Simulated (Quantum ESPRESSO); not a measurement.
# Energy of Sn along an even scaling of the cell

System: Sn (1 atom in the cell).
Method: Kohn-Sham DFT of a periodic cell, PBE, SSSP 1.3 efficiency PBE, no spin polarisation (Quantum ESPRESSO 7.5).

The 7 runs differ only in the geometry, by an even scaling of the cell at fixed fractional positions. The structure derives from a Materials Project entry.

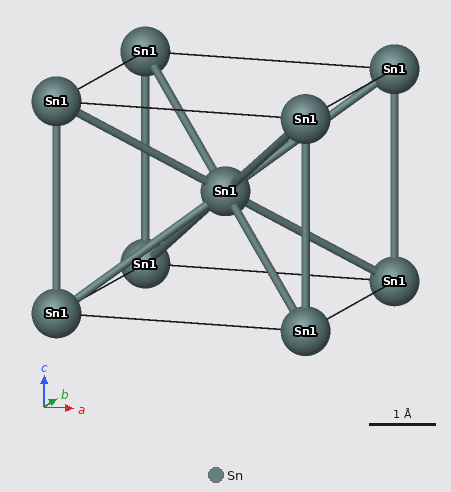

Figure 1. The structure of run 4 (ball-and-stick view of the cell 2 times as large as that of the calculation, set on its symmetry axes, seen slightly off an axis; atoms are numbered from 1 in the order of the input). An atom can appear more than once, as a periodic image.

### Input of run 4
```
&CONTROL
  calculation = 'scf'
  prefix = 'pwscf'
  outdir = './tmp'
  pseudo_dir = './pseudo'
  tprnfor = .true.
  tstress = .true.
  disk_io = 'nowf'
/
&SYSTEM
  ibrav = 0
  nat = 1
  ntyp = 1
  ecutwfc = 60
  ecutrho = 480
  nbnd = 13
  occupations = 'smearing'
  smearing = 'fd'
  degauss = 0.00367493
/
&ELECTRONS
  conv_thr = 2d-10
  electron_maxstep = 120
  mixing_beta = 0.5
/
ATOMIC_SPECIES
Sn   118.7100 Sn_pbe_v1.uspp.F.UPF
CELL_PARAMETERS angstrom
  -2.0291894110    2.0291894110    1.6607599896
   2.0291894110   -2.0291894110    1.6607599896
   2.0291894110    2.0291894110   -1.6607599896
ATOMIC_POSITIONS crystal
Sn     0.0000000000    0.0000000000    0.0000000000
K_POINTS automatic
10 10 10 0 0 0
```

Command:
```bash
OMP_NUM_THREADS=1 pw.x -in pw.in > pw.out
```

Run 6 differs from it as follows:
```diff
-  -2.0291894110    2.0291894110    1.6607599896
-   2.0291894110   -2.0291894110    1.6607599896
-   2.0291894110    2.0291894110   -1.6607599896
+  -2.0558923339    2.0558923339    1.6826146010
+   2.0558923339   -2.0558923339    1.6826146010
+   2.0558923339    2.0558923339   -1.6826146010
```

### Results, with one run withheld

| run | volume per atom (Å³) | free energy per atom, from the lowest run given (meV) | pressure (GPa) |
| --- | --- | --- | --- |
| 1 | 25.712 | 28.63 | 4.56 |
| 2 | 26.259 | 15.38 | 3.19 |
| 3 | 26.806 | 6.52 | 1.98 |
| 4 | 27.353 | 1.55 | 0.91 |
| 5 | 27.901 | 0.00 | −0.03 |
| 6 | 28.448 | ? | ? |
| 7 | 28.995 | 5.74 | −1.62 |

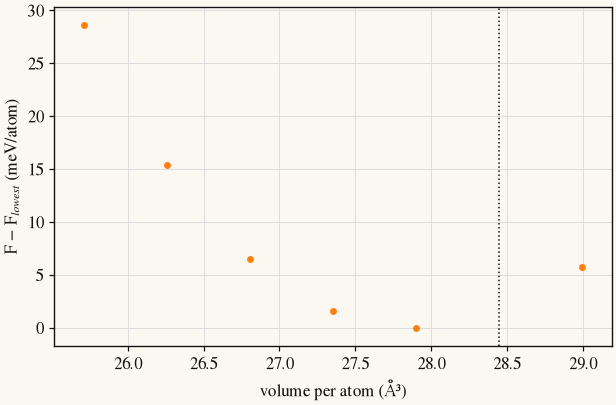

Figure 2. Free energy per atom of the runs given; the dotted line marks run 6.

Estimate the energy of run 6 from the others.

A cubic polynomial in V^(−2/3) (the Birch–Murnaghan form), fitted to the 6 runs given, misses them by at most 0.01 meV per atom. With x = V^(−2/3) − 0.11074 Å⁻², it reads F = 3.0839 + 3081.8 x + 7.7923e+05 x² + 4.0464e+06 x³ (meV per atom). At run 6 it gives 1.52 meV per atom, and the run itself gives 1.51. The slope of the fit gives a pressure −dF/dV of −0.86 GPa there, and the run prints −0.87 GPa. The fit has its minimum at 27.891 Å³ per atom, where V d²F/dV² gives 45.6 GPa. Cell shape and fractional positions are held, so this is the stiffness under even scaling; the relaxed bulk modulus wasn't computed.

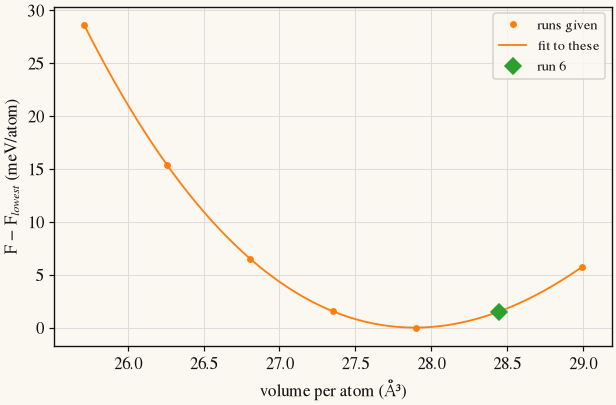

Figure 3. The fit and the withheld run.

### Some lines of the output (run 6)
```
[...]
     unit-cell volume          =     191.9738 (a.u.)^3
     number of k points=   102  Fermi-Dirac smearing, width (Ry)=  0.0037
     total energy              =    -162.99405496 Ry
     total energy              =    -163.23568366 Ry
     total energy              =    -163.23648122 Ry
     total energy              =    -163.23657451 Ry
     total energy              =    -163.23659062 Ry
     total energy              =    -163.23659112 Ry
     total energy              =    -163.23659116 Ry
     the Fermi energy is    10.1657 ev
!    total energy              =    -163.23659116 Ry
     The total energy is F=E-TS. E is the sum of the following terms:
     Computing stress (Cartesian axis) and pressure
          total   stress  (Ry/bohr**3)                   (kbar)     P=       -8.74
```

Timing: 7 timed runs behind this (PBE single point) took 18 to 20 s of wall time each (median 19 s), on one thread of Intel Xeon Platinum 8488C (Sapphire Rapids). The hosts were shared with other jobs, which can slow a run.
